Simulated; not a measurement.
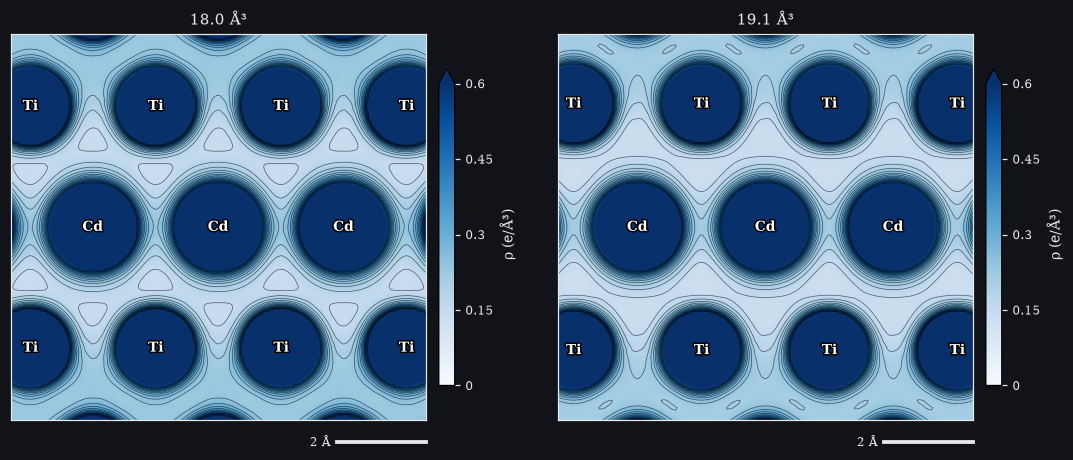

Ti$_{2}$Cd. The valence electron density of cells scaled evenly to different volumes (given per atom above each panel), on the (110) plane of each (indices in the axes of the cell below), at one length scale and on one colour scale.

These are results of an electronic-structure code, Kohn-Sham DFT of a periodic cell, PBE, built-in PAW, not measurements.

In a PAW calculation such maps are meaningful between the atoms, not at the nuclei.

The largest cell:

```
Cd Ti
1.0
    -2.90270    2.90270    0.00000
     1.45135   -1.45135    6.79830
     0.00000    2.90270    0.00000
Cd Ti
1 2
Cartesian
  0.0000 0.0000 0.0000
  -1.4514 1.4514 2.3930
  0.0000 0.0000 4.4053
```

| volume (Å³/atom) | Cd–Cd contact in the plane (Å) | ρ at its midpoint (e/Å³) | pressure (GPa) | 
| --- | --- | --- | --- |
| 17.99 | 2.846 | 0.236 | 2.4 | 
| 18.36 | 2.865 | ? | ? | 
| 19.09 | 2.903 | 0.214 | −3.4 | 

### Estimate the missing row, and compare with the calculation.

Over the known rows ln ρ falls by 1.72 per Å of Cd–Cd distance (the line through the two), which gives 0.228 e/Å³ at 2.865 Å; the calculation gives 0.228 e/Å³. For the pressure, a straight line in volume between the neighbouring rows gives 0.4 GPa; the calculation gives 0.3.

Time and hardware: 3 timed runs behind this (PBE single point; inputs of 3 atoms) took 8.7 to 9.7 s of wall time each, on 2 threads of Intel Xeon at 2.7 GHz. Launch command: `dft run input.yaml --threads 2 --pin off --max-ram 5120MiB --backend cpu --events-out ev --progress --plain --runs-dir out`. The hosts were shared, so the times are rough. The program was a development build.
